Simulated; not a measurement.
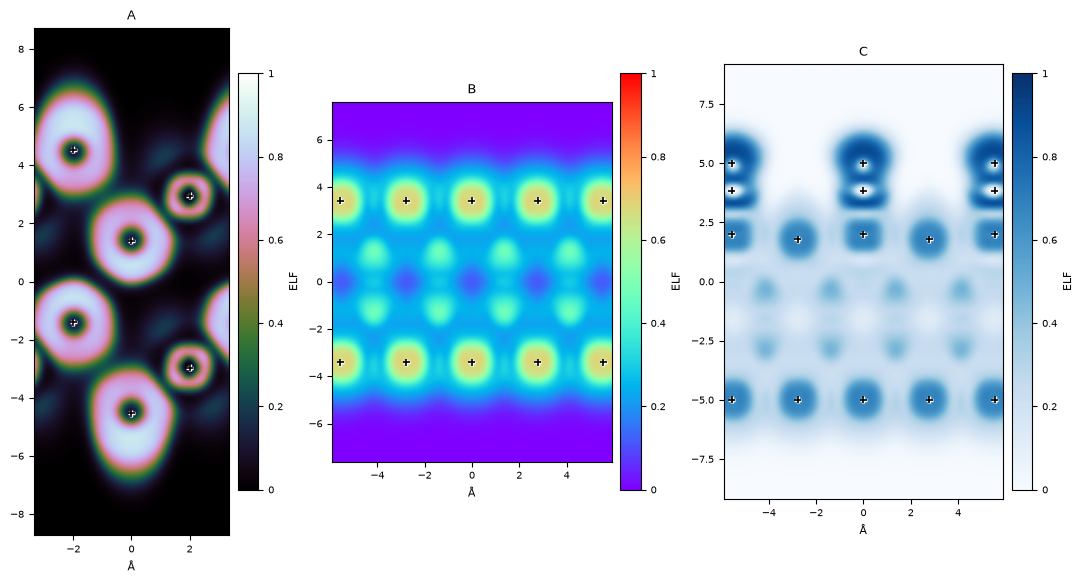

The electron localisation function of 3 systems, each on a plane through atoms (crosses mark nuclei in the plane).

Level of theory: DFT PBE+D3(BJ), scalar-relativistic, plane waves, PAW.

System 1: TiSe₂ (slab), the (110) plane of the calculation cell, a cut from vacuum to vacuum. Computed without spin polarisation.

System 2: Pt (slab), the (010) plane of the calculation cell, a cut from vacuum to vacuum. 

```yaml
crystal:
  lattice:
    - [5.55589, 0.00000, 0.00000]
    - [-2.77794, 4.81154, 0.00000]
    - [0.00000, 0.00000, 23.80455]
  atoms:
    - { symbol: Pt, position: [0.33333, 0.16667, 0.35707] }
    - { symbol: Pt, position: [0.33333, 0.66667, 0.35707] }
    - { symbol: Pt, position: [0.83333, 0.16667, 0.35707] }
    - { symbol: Pt, position: [0.83333, 0.66667, 0.35707] }
    - { symbol: Pt, position: [0.66667, 0.33333, 0.45236] }
    - { symbol: Pt, position: [0.66667, 0.83333, 0.45236] }
    - { symbol: Pt, position: [0.16667, 0.33333, 0.45236] }
    - { symbol: Pt, position: [0.16667, 0.83333, 0.45236] }
    - { symbol: Pt, position: [0.00000, 0.50000, 0.54700] }
    - { symbol: Pt, position: [0.00000, 0.00000, 0.54700] }
    - { symbol: Pt, position: [0.50000, 0.50000, 0.54700] }
    - { symbol: Pt, position: [0.50000, 0.00000, 0.54700] }
    - { symbol: Pt, position: [0.33333, 0.66667, 0.64337] }
    - { symbol: Pt, position: [0.33333, 0.16667, 0.64337] }
    - { symbol: Pt, position: [0.83333, 0.66667, 0.64337] }
    - { symbol: Pt, position: [0.83333, 0.16667, 0.64337] }
```

System 3: Pt₁₆CO (slab), the (11̄0) plane of the calculation cell, a cut from vacuum to vacuum. 

```yaml
crystal:
  lattice:
    - [5.55589, 0.00000, 0.00000]
    - [-2.77794, 4.81154, 0.00000]
    - [0.00000, 0.00000, 26.95455]
  atoms:
    - { symbol: Pt, position: [0.33333, 0.16667, 0.31535] }
    - { symbol: Pt, position: [0.33333, 0.66667, 0.31535] }
    - { symbol: Pt, position: [0.83333, 0.16667, 0.31535] }
    - { symbol: Pt, position: [0.83333, 0.66667, 0.31535] }
    - { symbol: Pt, position: [0.66667, 0.33333, 0.39949] }
    - { symbol: Pt, position: [0.66667, 0.83333, 0.39949] }
    - { symbol: Pt, position: [0.16667, 0.33333, 0.39949] }
    - { symbol: Pt, position: [0.16667, 0.83333, 0.39949] }
    - { symbol: Pt, position: [0.00394, 0.50197, 0.48369] }
    - { symbol: Pt, position: [0.00000, 0.00000, 0.48275] }
    - { symbol: Pt, position: [0.49803, 0.50197, 0.48369] }
    - { symbol: Pt, position: [0.49803, 0.99606, 0.48369] }
    - { symbol: Pt, position: [0.33333, 0.66667, 0.57475] }
    - { symbol: Pt, position: [0.33370, 0.16685, 0.56712] }
    - { symbol: Pt, position: [0.83315, 0.66630, 0.56712] }
    - { symbol: Pt, position: [0.83315, 0.16685, 0.56712] }
    - { symbol: C, position: [0.33333, 0.66667, 0.64299] }
    - { symbol: O, position: [0.33333, 0.66667, 0.68566] }
```

Question: Match each panel to its system.

Answer: Panel A is system 1, TiSe₂: the plane holds Se and Ti. Ti–Se (2.55 Å): the ELF is about 0.55 at the midpoint. Panel B is system 2, Pt: the plane holds Pt. Pt–Pt (2.78 Å): the ELF is about 0.30 at the midpoint (no localised pair shows between them). Panel C is system 3, Pt₁₆CO: the plane holds Pt, C and O. C–O (1.15 Å): the ELF peaks at about 0.85 between the atoms.

Timing: 3 timed runs behind this (inputs of 6 to 18 atoms) took 24 s to 4.3 min of wall time each, on 2 to 4 threads of Arm Neoverse V1 or Intel Xeon Platinum 8488C (Sapphire Rapids). Launch command of the longest: `dft run input.yaml --threads 4 --pin off --max-ram 10240MiB --backend cpu --events-out ev --progress --plain --runs-dir out`. The hosts were shared, and the program was a development build.
